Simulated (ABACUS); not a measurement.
# Single-point calculation of Ge (part 2 of 2)

Ge (Cmmm, 1 atom in the cell); Kohn-Sham DFT of a periodic cell, PBE, PseudoDojo NC SR 0.4.1 PBE standard, no spin polarisation (ABACUS 3.10.1); cutoff 1360.57 eV, 8×8×7 k-mesh, fermi-dirac of 0.05 eV. The structure derives from a Materials Project entry. It belongs to a series of runs on one base structure; here: strain_along_c = -0.03.

Geometry of the input (Å; fractional positions):
```
1.3971  -2.6005  0.0000
1.3971  2.6005  0.0000
0.0000  0.0000  2.6173
Ge 0.5000  0.5000  0.0000
```

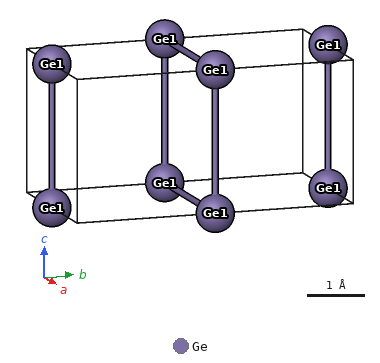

*The structure as given in the input (ball-and-stick view of the cell 2 times as large as that of the calculation, set on its symmetry axes, seen slightly off an axis; atoms are numbered from 1 in the order of the input). An atom can appear more than once, as a periodic image.*

Output, continued
```
      29  0.37500000  0.12500000  0.14285714  0.0179      75
      30  0.50000000  0.12500000  0.14285714  0.0179      76
[... 54 further k points ...]

                               nkstot now = 84
[... K-POINTS DIRECT COORDINATES: 84 rows ...]

           k-point number in this process = 84
       minimum distributed K point number = 84
[... stars of the k points ...]

[... K-POINTS CARTESIAN COORDINATES: 84 rows ...]

[... K-POINTS DIRECT COORDINATES: 84 rows ...]

 SETUP PLANE WAVES FOR WAVE FUNCTIONS
     energy cutoff for wavefunc (unit:Ry) = 100
              fft grid for wave functions = [ 36, 36, 32 ]
                    number of plane waves = 3113
                         number of sticks = 265

 PARALLEL PW FOR WAVE FUNCTIONS
     PROC   COLUMNS(POT)             PW
        1             66            778
        2             66            778
        3             66            778
        4             67            779
 --------------- sum -------------------
        4            265           3113

 SET NONLOCAL PSEUDOPOTENTIAL PROJECTORS
 max number of nonlocal projetors among all species is 6

 -------------------------------------------
 SELF-CONSISTENT
 -------------------------------------------

 SETUP SEARCHING RADIUS FOR PROGRAM TO SEARCH ADJACENT ATOMS
                  longest orb rcut (Bohr) = 7
   longest nonlocal projector rcut (Bohr) = 1.94
                     search radius (Bohr) = 17.9
              searching radius is (Bohr)) = 17.9
         searching radius unit is (Bohr)) = 1.89
                         PeriodicBoundary = 1
                        Radius(unit:lat0) = 9.46
                                   glayer = [ 5, 5, 5 ]
                             glayer_minus = [ 4, 4, 4 ]

Find the coordinate range of the input atom(unit:lat0).
                                  min_tau = [ -9.78, -20.8, -10.5 ]
                                  max_tau = [ 12.6, 20.8, 10.5 ]
                                BoxNumber = [ 9, 9, 9 ]

 SETUP EXTENDED REAL SPACE GRID FOR GRID INTEGRATION
                          real space grid = [ 36, 36, 32 ]
                 big cell numbers in grid = [ 9, 9, 8 ]
             meshcell numbers in big cell = [ 4, 4, 4 ]
                        extended fft grid = [ 14, 14, 12 ]
                dimension of extened grid = [ 38, 38, 33 ]
                            UnitCellTotal = 125
              Atom number in sub-FFT-grid = 1
    Local orbitals number in sub-FFT-grid = 18
                                ParaV.nnr = 7695
                                 init_chg = atomic

 LCAO ALGORITHM --------------- ION=   1  ELEC=   1--------------------------------

 Density error is 0.0168619223185
----------------------------------------------------------
     Energy           Rydberg                 eV
----------------------------------------------------------
 E_KohnSham     -178.6167357294      -2430.2053640798
 E_Harris       -179.1868261850      -2437.9618426522
 E_Fermi        0.8703832655         11.8421718541
----------------------------------------------------------

 LCAO ALGORITHM --------------- ION=   1  ELEC=   2--------------------------------

 Density error is 0.0051048002859
----------------------------------------------------------
     Energy           Rydberg                 eV
----------------------------------------------------------
 E_KohnSham     -178.6171339281      -2430.2107818514
 E_Harris       -178.6907050620      -2431.2117684811
 E_Fermi        0.8659079526         11.7812820995
----------------------------------------------------------

 LCAO ALGORITHM --------------- ION=   1  ELEC=   3--------------------------------

 Density error is 0.00117315209713
----------------------------------------------------------
     Energy           Rydberg                 eV
----------------------------------------------------------
 E_KohnSham     -178.6171462668      -2430.2109497285
 E_Harris       -178.6153706955      -2430.1867918409
 E_Fermi        0.8653160375         11.7732286812
----------------------------------------------------------

 LCAO ALGORITHM --------------- ION=   1  ELEC=   4--------------------------------

 Density error is 7.67760558923e-05
----------------------------------------------------------
     Energy           Rydberg                 eV
----------------------------------------------------------
 E_KohnSham     -178.6171463590      -2430.2109509827
 E_Harris       -178.6160043582      -2430.1954132649
 E_Fermi        0.8653517947         11.7737151829
----------------------------------------------------------

 LCAO ALGORITHM --------------- ION=   1  ELEC=   5--------------------------------

 Density error is 6.7236478781e-06
----------------------------------------------------------
     Energy           Rydberg                 eV
----------------------------------------------------------
 E_KohnSham     -178.6171463619      -2430.2109510221
 E_Harris       -178.6170539162      -2430.2096932339
 E_Fermi        0.8653717504         11.7739866936
----------------------------------------------------------

 LCAO ALGORITHM --------------- ION=   1  ELEC=   6--------------------------------

 Density error is 4.19597607479e-07
----------------------------------------------------------
     Energy           Rydberg                 eV
----------------------------------------------------------
 E_KohnSham     -178.6171463620      -2430.2109510234
 E_Harris       -178.6171331103      -2430.2107707246
 E_Fermi        0.8653750422         11.7740314814
----------------------------------------------------------

 LCAO ALGORITHM --------------- ION=   1  ELEC=   7--------------------------------

 Density error is 9.19239673318e-08
----------------------------------------------------------
     Energy           Rydberg                 eV
----------------------------------------------------------
 E_KohnSham     -178.6171463620      -2430.2109510236
 E_KS(sigma->0) -178.6169726189      -2430.2085871264
 E_Harris       -178.6171502756      -2430.2110042700
 E_band         -7.3678822272        -100.2451804824
 E_one_elec     -69.5584444245       -946.3911881901
 E_Hartree      45.6466716826        621.0548296191
 E_xc           -43.6367088083       -593.7078817602
 E_Ewald        -111.0683173254      -1511.1619828980
 E_entropy(-TS) -0.0003474864        -0.0047277945
 E_descf        0.0000000000         0.0000000000
 E_exx          0.0000000000         0.0000000000
 E_Fermi        0.8653752697         11.7740345766
----------------------------------------------------------

 charge density convergence is achieved
 final etot is -2430.210951 eV
 EFERMI = 11.774034577 eV

 STATE ENERGY(eV) AND OCCUPATIONS    NSPIN == 1
 1/84 kpoint (Cartesian) = 0.0000 0.0000 0.0000 (555 pws)
       1       -12.8609     0.00446429
       2       -12.7579     0.00446429
       3       -12.7071     0.00446429
       4       -12.5957     0.00446429
       5       -12.5884     0.00446429
       6       -1.09428     0.00446429
       7        19.1281    5.93365e-67
       8        19.9901    1.93278e-74
       9        20.5243    4.42251e-79
      10        22.7020        0.00000
      11        24.6535        0.00000

 2/84 kpoint (Cartesian) = 0.044734 -0.024034 0.0000 (547 pws)
       1       -12.8505      0.0178571
       2       -12.7433      0.0178571
       3       -12.7078      0.0178571
       4       -12.5987      0.0178571
       5       -12.5946      0.0178571
       6      -0.728828      0.0178571
       7        17.2252    8.00591e-50
       8        18.4210    3.28661e-60
       9        20.2743    2.62812e-76
      10        23.3200        0.00000
      11        24.9245        0.00000

 3/84 kpoint (Cartesian) = 0.089468 -0.048067 0.0000 (545 pws)
       1       -12.8303      0.0178571
       2       -12.7333      0.0178571
       3       -12.6797      0.0178571
       4       -12.6152      0.0178571
       5       -12.6002      0.0178571
       6       0.398585      0.0178571
       7        12.9358    1.44861e-12
       8        16.7650    7.95190e-46
       9        21.2221    1.53824e-84
      10        21.2575    7.56882e-85
      11        26.1712        0.00000

 4/84 kpoint (Cartesian) = 0.13420 -0.072101 0.0000 (535 pws)
       1       -12.8195      0.0178571
       2       -12.7337      0.0178571
       3       -12.6333      0.0178571
       4       -12.6326      0.0178571
       5       -12.6041      0.0178571
       6        2.22239      0.0178571
       7        8.92305      0.0178571
       8        15.7021    1.35839e-36
       9        19.7627    7.29984e-72
      10        22.7049        0.00000
      11        28.4624        0.00000

 5/84 kpoint (Cartesian) = 0.17894 -0.096135 0.0000 (530 pws)
       1       -12.8185     0.00892857
       2       -12.7317     0.00892857
       3       -12.6408     0.00892857
       4       -12.6121     0.00892857
       5       -12.6057     0.00892857
       6        3.90348     0.00892857
       7        6.49146     0.00892857
       8        15.3310    1.13487e-33
       9        19.3152    2.81105e-68
      10        23.6912        0.00000
      11        29.8065        0.00000

 6/84 kpoint (Cartesian) = 0.089468 0.0000 0.0000 (546 pws)
       1       -12.8333     0.00892857
       2       -12.7253     0.00892857
       3       -12.6975     0.00892857
       4       -12.6117     0.00892857
       5       -12.5990     0.00892857
       6      0.0634396     0.00892857
       7        14.3241    6.32383e-25
       8        16.6254    6.49670e-45
       9        20.9450    1.96286e-82
      10        23.8162        0.00000
      11        24.4019        0.00000

[... levels at 78 further k points ...]

 correction force for each atom along direction 1 is -7.39959e-15
 correction force for each atom along direction 2 is 6.31139e-15
 correction force for each atom along direction 3 is 3.01163e-14
------------------------------------------------------------------------------------------
 TOTAL-FORCE (eV/Angstrom)
------------------------------------------------------------------------------------------
                       Ge1         0.0000000000         0.0000000000         0.0000000000
------------------------------------------------------------------------------------------

----------------------------------------------------------------
 TOTAL-STRESS (KBAR)
----------------------------------------------------------------
        46.1467320111        -0.0000000000         0.0000000000
        -0.0000000000       -20.6142600551         0.0000000000
         0.0000000000         0.0000000000        71.5779438666
----------------------------------------------------------------
 TOTAL-PRESSURE: 32.370139 KBAR

 --------------------------------------------
 !FINAL_ETOT_IS -2430.2109510236364258 eV
 --------------------------------------------
```

Standard output
```
ABACUS v3.10.1

               Atomic-orbital Based Ab-initio Computation at UStc

%%%%%%%%%%%%%%%%%%%%%%%%%%%%%%%%%%%%%%%%%%%%%%%%%%%%%%%%%%%%%%%%%%%%%%%%%%%%%%%%%%%%%%%%%%%%%%%%%%%%%%%%%
 Warning: the number of valence electrons in pseudopotential > 4 for Ge: [Ar] 3d10 4s2 4p2
 Pseudopotentials with additional electrons can yield (more) accurate outcomes, but may be less efficient.
 If you're confident that your chosen pseudopotential is appropriate, you can safely ignore this warning.
%%%%%%%%%%%%%%%%%%%%%%%%%%%%%%%%%%%%%%%%%%%%%%%%%%%%%%%%%%%%%%%%%%%%%%%%%%%%%%%%%%%%%%%%%%%%%%%%%%%%%%%%%

 UNIFORM GRID DIM        : 36 * 36 * 32
 UNIFORM GRID DIM(BIG)   : 9 * 9 * 8
 ---------------------------------------------------------
 Self-consistent calculations for electrons
 ---------------------------------------------------------
 SPIN    KPOINTS         PROCESSORS  THREADS     NBASE
 1       84              4           4           18
 ---------------------------------------------------------
 Use Systematically Improvable Atomic bases
 ---------------------------------------------------------
 ELEMENT ORBITALS        NBASE       NATOM       XC
 Ge      2s2p2d-7au      18          1
 ---------------------------------------------------------
 Initial plane wave basis and FFT box
 ---------------------------------------------------------
 -------------------------------------------
 SELF-CONSISTENT :
 -------------------------------------------
 START CHARGE      : atomic
 ITER       ETOT/eV          EDIFF/eV         DRHO
 GE1     -2.43020536e+03   0.00000000e+00   1.6862e-02
 GE2     -2.43021078e+03  -5.41777162e-03   5.1048e-03
 GE3     -2.43021095e+03  -1.67877102e-04   1.1732e-03
 GE4     -2.43021095e+03  -1.25414794e-06   7.6776e-05
 GE5     -2.43021095e+03  -3.93897497e-08   6.7236e-06
 GE6     -2.43021095e+03  -1.36156082e-09   4.1960e-07
 GE7     -2.43021095e+03  -2.06496302e-10   9.1924e-08
----------------------------------------------------------------
 TOTAL-STRESS (KBAR)
----------------------------------------------------------------
        46.1467320111        -0.0000000000         0.0000000000
        -0.0000000000       -20.6142600551         0.0000000000
         0.0000000000         0.0000000000        71.5779438666
----------------------------------------------------------------
 TOTAL-PRESSURE: 32.370139 KBAR
```

Hardware used: 4 MPI ranks of Intel Xeon 6975P-C (Granite Rapids). The host was shared with other jobs.
